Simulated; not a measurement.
Read the following structure.

```cif
data_structure
_symmetry_space_group_name_H-M 'P 1'
_symmetry_Int_Tables_number 1
_cell_length_a 3.6172
_cell_length_b 3.6172
_cell_length_c 5.2349
_cell_angle_alpha 90.000
_cell_angle_beta 90.000
_cell_angle_gamma 90.000
_cell_volume 68.49
loop_
_atom_site_label
_atom_site_type_symbol
_atom_site_fract_x
_atom_site_fract_y
_atom_site_fract_z
_atom_site_occupancy
Fe1 Fe 0.00000 0.00000 0.00000 1
Fe2 Fe 0.50000 0.50000 0.00000 1
Se1 Se 0.00000 0.50000 0.26689 1
Se2 Se 0.50000 0.00000 0.73311 1
```

### Interpret the file: composition, symmetry and coordination.

The solid is FeSe. Its lattice is primitive tetragonal, its space group P4/nmm (No. 129). Content of the cell: 2 Fe, 2 Se (Z = 2). Each Fe atom is coordinated by four Se in a tetrahedral arrangement at 2.29 Å. Se is surrounded by four Fe at 2.29 Å. Some metal-metal contacts may not be counted. The contacts within bonding distance build FeSe layers parallel to (001).

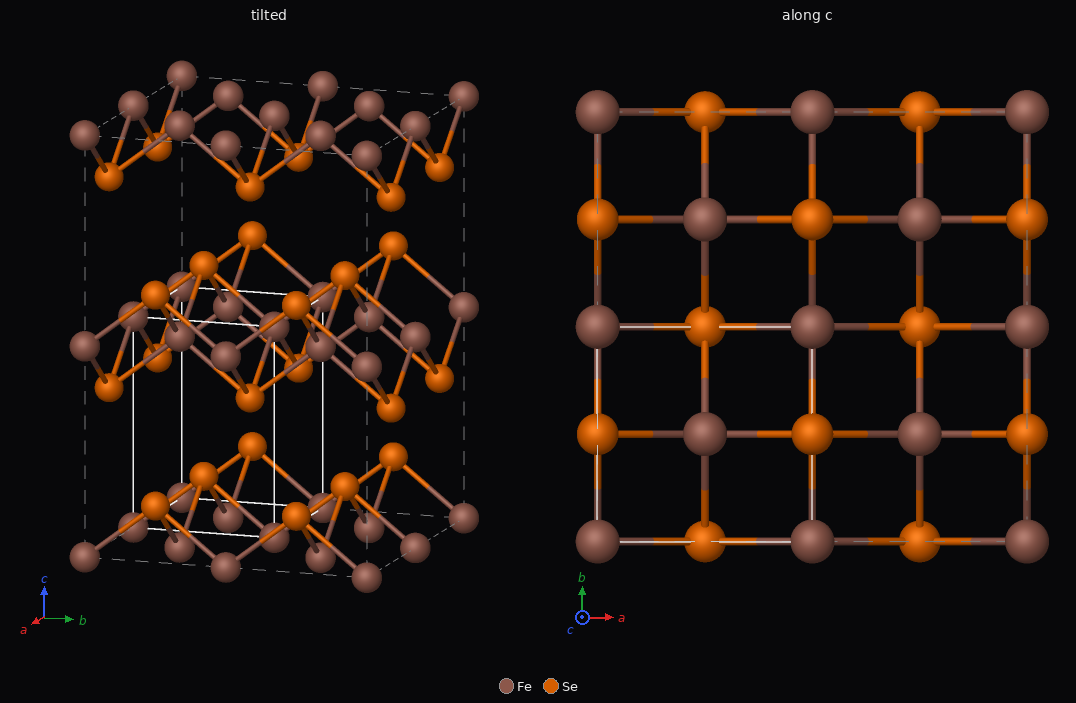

Ball-and-stick drawing of the structure, looking slightly off an axis and along the c axis. The structure is repeated 2×2×2 times; solid lines mark one conventional unit cell.

Starting structure: a structure based on an entry of the Crystallography Open Database. It was relaxed at fixed volume with DFT PBE+D3(BJ), scalar-relativistic, plane waves, PAW.

Run time: the PBE+D3(BJ) fixed-volume relaxation behind this (4 atoms in its input) took 1.8 min on one thread of Arm Neoverse V1. Command: `dft run input.yaml --threads 1 --pin off --max-ram 2560MiB --backend cpu --events-out ev --progress --plain --runs-dir out`. The host was shared, and the program was a development build.
